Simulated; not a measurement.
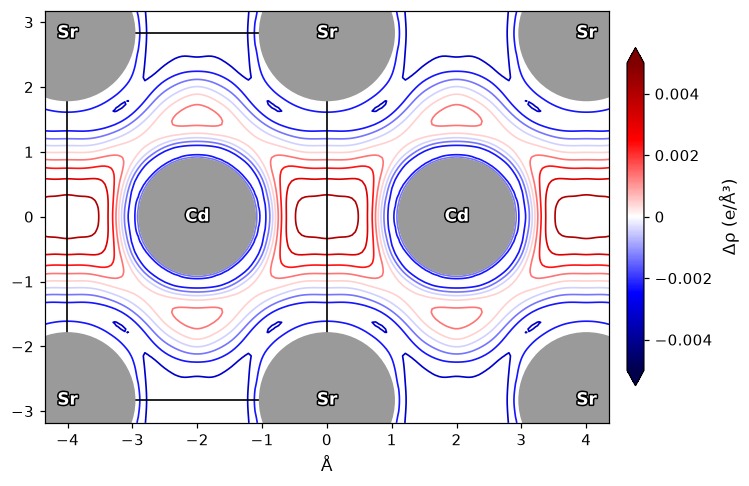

SrCd: difference of two self-consistent densities at the same geometry, ρ(r2SCAN) − ρ(PBE), on the (101) plane of the conventional cell. Grey discs cover the cores, where the PAW densities can't be compared. Cores are masked to 1.0 Å (Sr) and 0.9 Å (Cd).

Space group Pm-3m.

Both runs: unnamed code, scalar-relativistic, plane waves and PAW, same cutoff, k-points and PAW files (made with PBE).

What differs between the two levels of theory?

Against PBE, and outside the masked cores, the largest gain, 0.005 e/Å³, lies 2.0 Å from a cadmium nucleus, and the largest loss, 0.004 e/Å³, lies 1.5 Å from a strontium nucleus.
Bader charges are Sr +1.16 and Cd −1.16 e with PBE and Sr +1.26 and Cd −1.26 e with r2SCAN. Among metals such charges hang on how the charge between the atoms is shared out.
At this volume the pressure is 1 GPa with PBE and 1 GPa with r2SCAN.

Timing: of two timed runs behind this (inputs of 2 atoms), the shorter took 15 s of wall time and the longer 20 s, on one thread of Arm Neoverse N1. The hosts were shared with other jobs. The program was a development build.
